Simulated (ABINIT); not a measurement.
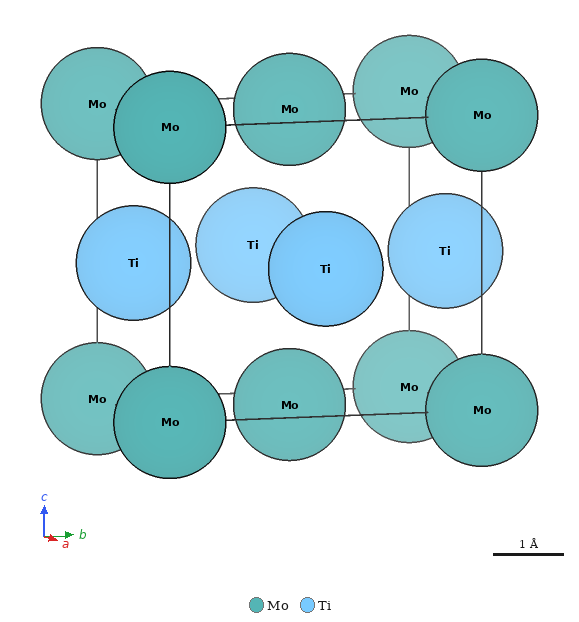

**Figure 1.** The starting structure (spheres-only view of the cell 2 times as large as that of the calculation, set on its symmetry axes, seen slightly off an axis). An atom can appear more than once, as a periodic image.

Run report: TiMo, geometry relaxation (part 1 of 4)

TiMo (Cmmm, 2 atoms in the cell), computed with Kohn-Sham DFT of a periodic cell, PBEsol, PseudoDojo NC SR PBEsol v0.4.1 standard, no spin polarisation (ABINIT 10.8.3).

The structure derives from a Materials Project entry.

### Output
```
.Version 10.8.3 of ABINIT
 Symmetries : space group Cm m m (# 65); Bravais oC (1-face-center ortho.)
================================================================================
 Values of the parameters that define the memory need of the present run
     intxc =       0    ionmov =       2      iscf =       7    lmnmax =       6
     lnmax =       6     mgfft =      54  mpssoang =       3    mqgrid =    3001
     natom =       2  nloc_mem =       1    nspden =       1   nspinor =       1
    nsppol =       1      nsym =       8    n1xccc =    2501    ntypat =       2
    occopt =       3   xclevel =       2
       mpw =        3558          nfft =       69984          nkpt =          63
================================================================================
================================================================================

--------------------------------------------------------------------------------
------------- Echo of variables that govern the present computation ------------
--------------------------------------------------------------------------------
 -outvars: echo values of preprocessed input variables --------
            acell      1.8897261259E+00  1.8897261259E+00  1.8897261259E+00 Bohr
              amu      9.59400000E+01  4.78800000E+01
          chkprim           0
      chksymtnons           0
          dilatmx      1.08000000E+00
             ecut      4.20000000E+01 Hartree
           ecutsm      5.00000000E-01 Hartree
           ionmov           2
                       outvar_i_n : Printing only first  50 k-points.
              ixc     -116133
                       outvar_i_n : Printing only first  50 k-points.
         kptrlatt        8    0    0      0    8    0      0    0    4
          kptrlen      3.21307979E+01
            natom           2
            nband          17
            ngfft          36      36      54
             nkpt          63
            nstep          80
             nsym           8
            ntime          50
           ntypat           2
                       prtocc : prtvol=0, do not print more k-points.
           occopt           3
          optcell           2
           prtden           0
        prtebands           0
           prteig           0
            prtwf           0
            rprim      1.5935720000E+00 -2.3604228448E+00  0.0000000000E+00
                       1.5935720000E+00  2.3604228448E+00  0.0000000000E+00
                       0.0000000000E+00  0.0000000000E+00  4.2507215034E+00
          spgroup          65
           tolmxf      2.00000000E-05
           tolsym      1.00000000E-06
           tolvrs      1.00000000E-12
           tsmear      1.83746611E-03 Hartree
            typat      1  2
                       outvars : Printing only first  50 k-points.
           xangst      0.0000000000E+00  0.0000000000E+00  0.0000000000E+00
                       1.5935720000E+00  0.0000000000E+00  2.1253607517E+00
            xcart      0.0000000000E+00  0.0000000000E+00  0.0000000000E+00
                       3.0114146419E+00  0.0000000000E+00  4.0163497395E+00
             xred      0.0000000000E+00  0.0000000000E+00  0.0000000000E+00
                       5.0000000000E-01  5.0000000000E-01  5.0000000000E-01
            znucl       42.00000   22.00000

================================================================================

 chkinp: Checking input parameters for consistency.

================================================================================
== DATASET  1 ==================================================================

--- !DatasetInfo
iteration_state: {dtset: 1, }
dimensions: {natom: 2, nkpt: 63, mband: 17, nsppol: 1, nspinor: 1, nspden: 1, mpw: 3558, }
cutoff_energies: {ecut:  42.0, pawecutdg:  -1.0, }
electrons: {nelect:   2.60000000E+01, charge:   0.00000000E+00, occopt:   3.00000000E+00, tsmear:   1.83746611E-03, }
meta: {optdriver: 0, ionmov: 2, optcell: 2, iscf: 7, paral_kgb: 0, }
...

 Real(R)+Recip(G) space primitive vectors, cartesian coordinates (Bohr,Bohr^-1):
 R(1)=  3.0114146 -4.4605527  0.0000000  G(1)=  0.1660349 -0.1120937  0.0000000
 R(2)=  3.0114146  4.4605527  0.0000000  G(2)=  0.1660349  0.1120937  0.0000000
 R(3)=  0.0000000  0.0000000  8.0326995  G(3)=  0.0000000  0.0000000  0.1244912
 Unit cell volume ucvol=  2.1579966E+02 bohr^3
 Angles (23,13,12)=  9.00000000E+01  9.00000000E+01  1.11951743E+02 degrees

 getcut: wavevector=  0.0000  0.0000  0.0000  ngfft=  36  36  54
         ecut(hartree)=     48.989   => boxcut(ratio)=   2.12329

--- Pseudopotential description ------------------------------------------------
- pspini: atom type   1  psp file is ./Mo.upf
  42.00000  14.00000  180301                  znucl, zion, pspdat
12 -116133 2 -1 1640                          pspcod,pspxc,lmax,lloc,mmax
     nproj     2     2     2

- pspini: atom type   2  psp file is ./Ti.upf
  22.00000  12.00000  180301                  znucl, zion, pspdat
12 -116133 2 -1 1586                          pspcod,pspxc,lmax,lloc,mmax
     nproj     2     2     2

   7.98696334E+02                                ecore*ucvol(ha*bohr**3)
--------------------------------------------------------------------------------

================================================================================

=== [ionmov= 2] Broyden-Fletcher-Goldfarb-Shanno method (forces)
================================================================================

--- Iteration: ( 1/50) Internal Cycle: (1/1)
--------------------------------------------------------------------------------

---SELF-CONSISTENT-FIELD CONVERGENCE--------------------------------------------

--- !BeginCycle
iteration_state: {dtset: 1, itime: 1, icycle: 1, }
solver: {iscf: 7, nstep: 80, nline: 4, wfoptalg: 0, }
tolerances: {tolvrs: 1.00E-12, }
...

     iter   Etot(hartree)      deltaE(h)  residm     vres2
 ETOT  1  -129.37353791867    -1.294E+02 2.321E-01 1.499E+03
 ETOT  2  -128.64849652163     7.250E-01 4.961E-02 1.062E+04
 ETOT  3  -129.46816176888    -8.197E-01 2.899E-02 1.106E+03
 ETOT  4  -129.58044056536    -1.123E-01 9.769E-03 2.960E+01
 ETOT  5  -129.58357118814    -3.131E-03 4.754E-03 7.404E-01
 ETOT  6  -129.58368416310    -1.130E-04 4.307E-03 1.622E-02
 ETOT  7  -129.58369140080    -7.238E-06 2.866E-03 6.844E-04
 ETOT  8  -129.58369237707    -9.763E-07 3.181E-03 1.493E-04
 ETOT  9  -129.58369258820    -2.111E-07 1.444E-03 1.994E-06
 ETOT 10  -129.58369263224    -4.404E-08 1.379E-03 4.494E-07
 ETOT 11  -129.58369264303    -1.079E-08 9.079E-04 9.467E-07
 ETOT 12  -129.58369264598    -2.948E-09 5.007E-04 6.530E-09
 ETOT 13  -129.58369264673    -7.500E-10 7.020E-04 3.173E-08
 ETOT 14  -129.58369264694    -2.132E-10 3.908E-04 1.450E-09
 ETOT 15  -129.58369264700    -6.133E-11 4.981E-04 5.735E-10
 ETOT 16  -129.58369264701    -1.327E-11 3.006E-04 1.454E-10
 ETOT 17  -129.58369264702    -4.661E-12 3.398E-04 1.199E-10
 ETOT 18  -129.58369264702    -2.188E-12 2.291E-04 8.343E-12
 ETOT 19  -129.58369264702    -8.527E-14 2.309E-04 2.881E-11
 ETOT 20  -129.58369264702    -6.253E-13 1.735E-04 2.844E-11
 ETOT 21  -129.58369264702    -2.899E-12 1.899E-04 5.206E-11
 ETOT 22  -129.58369264702     2.416E-12 1.433E-04 1.641E-11
 ETOT 23  -129.58369264702     2.274E-13 1.731E-04 1.507E-11
 ETOT 24  -129.58369264702    -2.842E-14 1.357E-04 1.406E-11
 ETOT 25  -129.58369264702    -4.547E-13 1.544E-04 9.211E-12
 ETOT 26  -129.58369264702     5.116E-13 1.245E-04 9.571E-12
 ETOT 27  -129.58369264702     1.535E-12 1.352E-04 6.769E-12
 ETOT 28  -129.58369264702    -4.832E-13 1.111E-04 9.687E-14

 At SCF step   28       vres2   =  9.69E-14 < tolvrs=  1.00E-12 =>converged.

 Cartesian components of stress tensor (hartree/bohr^3)
  sigma(1 1)=  2.72163160E-04  sigma(3 2)=  0.00000000E+00
  sigma(2 2)=  2.48692014E-04  sigma(3 1)=  0.00000000E+00
  sigma(3 3)=  1.58805948E-04  sigma(2 1)=  0.00000000E+00

--- !ResultsGS
iteration_state: {dtset: 1, itime: 1, icycle: 1, }
comment   : Summary of ground state results
lattice_vectors:
- [  3.0114146,  -4.4605527,   0.0000000, ]
- [  3.0114146,   4.4605527,   0.0000000, ]
- [  0.0000000,   0.0000000,   8.0326995, ]
lattice_lengths: [   5.38193,    5.38193,    8.03270, ]
lattice_angles: [ 90.000,  90.000, 111.952, ] # degrees, (23, 13, 12)
lattice_volume:   2.1579966E+02
convergence: {deltae: -4.832E-13, res2:  9.687E-14, residm:  1.111E-04, diffor: null, }
etotal    :  -1.29583693E+02
entropy   :   0.00000000E+00
fermie    :   4.89239629E-01
cartesian_stress_tensor: # hartree/bohr^3
- [  2.72163160E-04,   0.00000000E+00,   0.00000000E+00, ]
- [  0.00000000E+00,   2.48692014E-04,   0.00000000E+00, ]
- [  0.00000000E+00,   0.00000000E+00,   1.58805948E-04, ]
pressure_GPa:  -6.6654E+00
xred      :
- [  0.0000E+00,   0.0000E+00,   0.0000E+00, Mo]
- [  5.0000E-01,   5.0000E-01,   5.0000E-01, Ti]
cartesian_forces: # hartree/bohr
- [ -0.00000000E+00,  -0.00000000E+00,  -0.00000000E+00, ]
- [ -0.00000000E+00,  -0.00000000E+00,  -0.00000000E+00, ]
force_length_stats: {min:   0.00000000E+00, max:   0.00000000E+00, mean:   0.00000000E+00, }
...

 Integrated electronic density in atomic spheres:
 ------------------------------------------------
 Atom  Sphere_radius  Integrated_density
    1        2.00000         10.54731120
    2        2.00000          9.56835858

---OUTPUT-----------------------------------------------------------------------

 Cartesian coordinates (xcart) [bohr]
  0.00000000000000E+00  0.00000000000000E+00  0.00000000000000E+00
  3.01141464191512E+00  0.00000000000000E+00  4.01634973946649E+00
 Reduced coordinates (xred)
  0.00000000000000E+00  0.00000000000000E+00  0.00000000000000E+00
  5.00000000000000E-01  5.00000000000000E-01  5.00000000000000E-01
 Cartesian forces (fcart) [Ha/bohr]; max,rms= 0.00000E+00 0.00000E+00 (free atoms)
 -0.00000000000000E+00 -0.00000000000000E+00 -0.00000000000000E+00
 -0.00000000000000E+00 -0.00000000000000E+00 -0.00000000000000E+00
 Gradient of E wrt nuclear positions in reduced coordinates (gred)
 -0.00000000000000E+00  0.00000000000000E+00  0.00000000000000E+00
 -0.00000000000000E+00  0.00000000000000E+00  0.00000000000000E+00
 Scale of Primitive Cell (acell) [bohr]
  1.88972612590778E+00  1.88972612590778E+00  1.88972612590778E+00
 Real space primitive translations (rprimd) [bohr]
  3.01141464191512E+00 -4.46055271800813E+00  0.00000000000000E+00
  3.01141464191512E+00  4.46055271800813E+00  0.00000000000000E+00
  0.00000000000000E+00  0.00000000000000E+00  8.03269947893299E+00
 Unitary Cell Volume (ucvol) [Bohr^3]=  2.15799656582460E+02
 Angles (23,13,12)= [degrees]
  9.00000000000000E+01  9.00000000000000E+01  1.11951742738879E+02
 Lengths [Bohr]
  5.38192797198833E+00  5.38192797198833E+00  8.03269947893299E+00
 Stress tensor in cartesian coordinates (strten) [Ha/bohr^3]
  2.72163160142974E-04  0.00000000000000E+00  0.00000000000000E+00
  0.00000000000000E+00  2.48692014205153E-04  0.00000000000000E+00
  0.00000000000000E+00  0.00000000000000E+00  1.58805947982753E-04
 Total energy (etotal) [Ha]= -1.29583692647021E+02

--- Iteration: ( 2/50) Internal Cycle: (1/1)
--------------------------------------------------------------------------------

---SELF-CONSISTENT-FIELD CONVERGENCE--------------------------------------------

--- !BeginCycle
iteration_state: {dtset: 1, itime: 2, icycle: 1, }
solver: {iscf: 7, nstep: 80, nline: 4, wfoptalg: 0, }
tolerances: {tolvrs: 1.00E-12, }
...

     iter   Etot(hartree)      deltaE(h)  residm     vres2
 ETOT  1  -129.57697089770    -1.296E+02 4.350E-01 4.283E+01
 ETOT  2  -129.55400919029     2.296E-02 1.166E-01 3.192E+02
 ETOT  3  -129.57499532619    -2.099E-02 2.013E-01 1.083E+02
 ETOT  4  -129.58445218359    -9.457E-03 2.595E-02 2.020E-02
 ETOT  5  -129.58447020831    -1.802E-05 6.170E-02 3.967E-02
 ETOT  6  -129.58447390284    -3.695E-06 4.192E-02 1.915E-02
 ETOT  7  -129.58447574024    -1.837E-06 5.537E-02 1.828E-04
 ETOT  8  -129.58447579297    -5.274E-08 4.860E-02 1.919E-06
 ETOT  9  -129.58447579782    -4.846E-09 6.568E-02 1.682E-06
 ETOT 10  -129.58447579896    -1.137E-09 4.757E-02 1.527E-06
 ETOT 11  -129.58447579932    -3.628E-10 6.202E-02 1.669E-08
 ETOT 12  -129.58447579936    -4.380E-11 4.575E-02 3.227E-08
 ETOT 13  -129.58447579938    -1.498E-11 5.740E-02 2.687E-09
 ETOT 14  -129.58447579938    -1.023E-12 4.337E-02 8.855E-10
 ETOT 15  -129.58447579938    -1.450E-12 5.235E-02 5.019E-11
 ETOT 16  -129.58447579938     7.674E-13 4.060E-02 1.017E-10
 ETOT 17  -129.58447579938    -6.253E-13 4.718E-02 1.098E-10
 ETOT 18  -129.58447579938    -8.527E-14 3.759E-02 1.199E-11
 ETOT 19  -129.58447579938     0.000E+00 4.209E-02 7.138E-13

 At SCF step   19       vres2   =  7.14E-13 < tolvrs=  1.00E-12 =>converged.

 Cartesian components of stress tensor (hartree/bohr^3)
  sigma(1 1)=  1.53850488E-04  sigma(3 2)=  0.00000000E+00
  sigma(2 2)=  1.29275666E-04  sigma(3 1)=  0.00000000E+00
  sigma(3 3)=  4.38734830E-05  sigma(2 1)=  0.00000000E+00

--- !ResultsGS
iteration_state: {dtset: 1, itime: 2, icycle: 1, }
comment   : Summary of ground state results
lattice_vectors:
- [  2.9868268,  -4.4272736,   0.0000000, ]
- [  2.9868268,   4.4272736,   0.0000000, ]
- [  0.0000000,   0.0000000,   7.9944303, ]
lattice_lengths: [   5.34059,    5.34059,    7.99443, ]
lattice_angles: [ 90.000,  90.000, 111.989, ] # degrees, (23, 13, 12)
lattice_volume:   2.1142869E+02
convergence: {deltae:  0.000E+00, res2:  7.138E-13, residm:  4.209E-02, diffor: null, }
etotal    :  -1.29584476E+02
entropy   :   0.00000000E+00
fermie    :   5.01735222E-01
cartesian_stress_tensor: # hartree/bohr^3
- [  1.53850488E-04,   0.00000000E+00,   0.00000000E+00, ]
- [  0.00000000E+00,   1.29275666E-04,   0.00000000E+00, ]
- [  0.00000000E+00,   0.00000000E+00,   4.38734830E-05, ]
pressure_GPa:  -3.2069E+00
xred      :
- [  0.0000E+00,   0.0000E+00,   0.0000E+00, Mo]
- [  5.0000E-01,   5.0000E-01,   5.0000E-01, Ti]
cartesian_forces: # hartree/bohr
- [ -0.00000000E+00,  -0.00000000E+00,  -0.00000000E+00, ]
- [ -0.00000000E+00,  -0.00000000E+00,  -0.00000000E+00, ]
force_length_stats: {min:   0.00000000E+00, max:   0.00000000E+00, mean:   0.00000000E+00, }
...

 Integrated electronic density in atomic spheres:
 ------------------------------------------------
 Atom  Sphere_radius  Integrated_density
    1        2.00000         10.55822535
    2        2.00000          9.58282886

---OUTPUT-----------------------------------------------------------------------
```

The PBEsol cell relaxation behind this (2 atoms in its input) took 7.6 min on 4 MPI ranks of Arm Neoverse V1. Launch command: `mpirun --bind-to none -np 4 abinit run.abi > log 2>&1`. The host was shared with other jobs.
